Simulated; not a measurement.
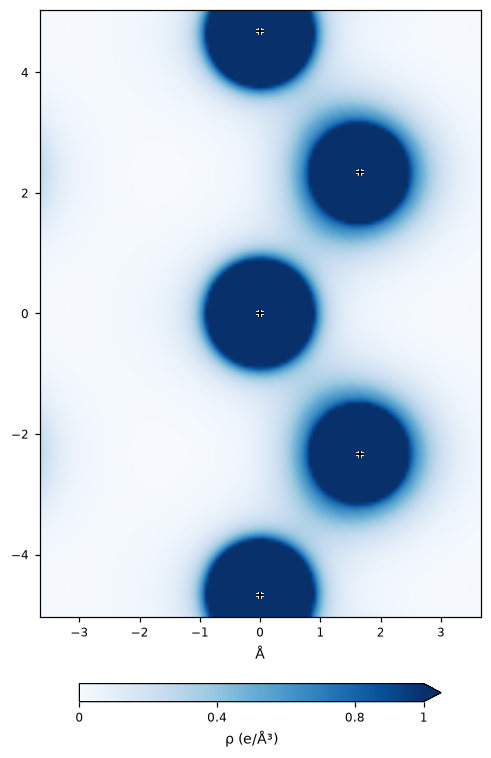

The valence pseudo-density on a plane through atoms (crosses mark nuclei in the plane).

The calculation used DFT PBE, scalar-relativistic, plane waves, PAW.

Candidates:
A. CdTe, a = 6.62 Å, b = 6.62 Å, c = 6.62 Å, α = 90.00°, β = 90.00°, γ = 90.00°. Space group F-43m.
B. LiBi₁₄Se₂₁ (cell charge +1, with a compensating background) (cell with a defect), a = 11.09 Å, b = 11.09 Å, c = 12.24 Å, α = 63.07°, β = 63.07°, γ = 60.00°. 

> Which candidate gave the map?

Candidate A: CdTe on the (011) plane of the conventional cell, which holds Cd and Te. Cd–Te (2.87 Å): ρ at the midpoint is about 0.32 e/Å³.

Of two timed runs behind this (inputs of 2 to 36 atoms), the shorter took 11 s of wall time and the longer 2.9 min, on 2 to 4 threads of Intel Xeon 6975P-C (Granite Rapids). The hosts were shared, and the program was a development build.
